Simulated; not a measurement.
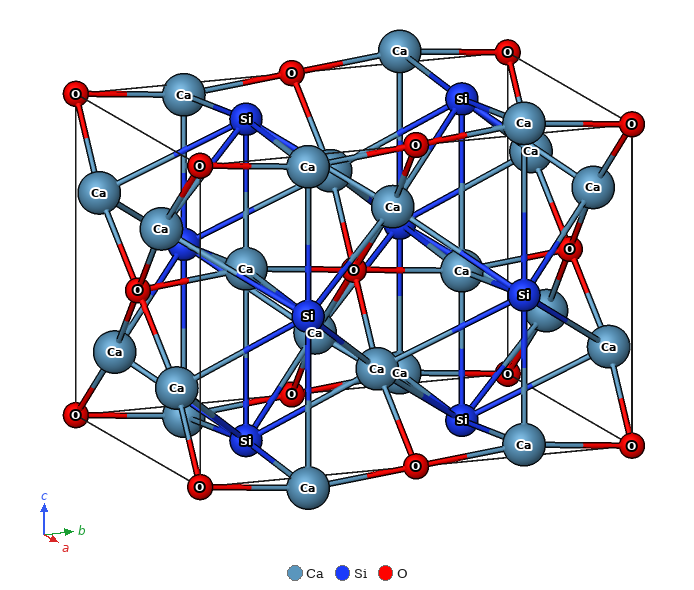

We look at a ball-and-stick model of the crystal slightly off an axis. The edges of the conventional unit cell are marked.

Ca₃SiO, space group Imma (No. 74), a = 6.636 Å, b = 9.388 Å, c = 6.658 Å, α = 90.00°, β = 90.00°, γ = 90.00°. Starting structure: a structure listed in the Materials Project. Earlier steps of the study may have refined or changed the cell and positions. A calculation with the program used it as input.

This one geometry was computed with an electronic-structure code (DFT, plane waves, PAW) at three levels of theory: PBE, r2SCAN and HSE06. It was relaxed beforehand with r2SCAN.

> How does the band gap change with the level of theory?

PBE: a gap of 0.06 eV, direct; r2SCAN: a gap of 0.29 eV, direct; HSE06: a gap of 0.58 eV, direct.

> Collect the results in a table.

| level | cutoff (eV) | k-mesh of the run's cell | gap (eV) | pressure (GPa) |
| --- | --- | --- | --- | --- |
| PBE | 420 | 6×6×6 | 0.06 | 0.8 |
| r2SCAN | 500 | 6×6×6 | 0.29 | 0.0 |
| HSE06 | 420 | 4×4×4 | 0.58 | 0.3 |

Gaps are taken on the k-mesh, the band path or extra points of each run.

Wall-clock times with 10 atoms in the input: PBE band structure, 12 s; r2SCAN single point, 15 s; HSE06 single point, 3 min. They ran on 4 threads of Arm Neoverse V2. This isn't a like-for-like benchmark. The hosts were shared with other jobs. The program was a development build.
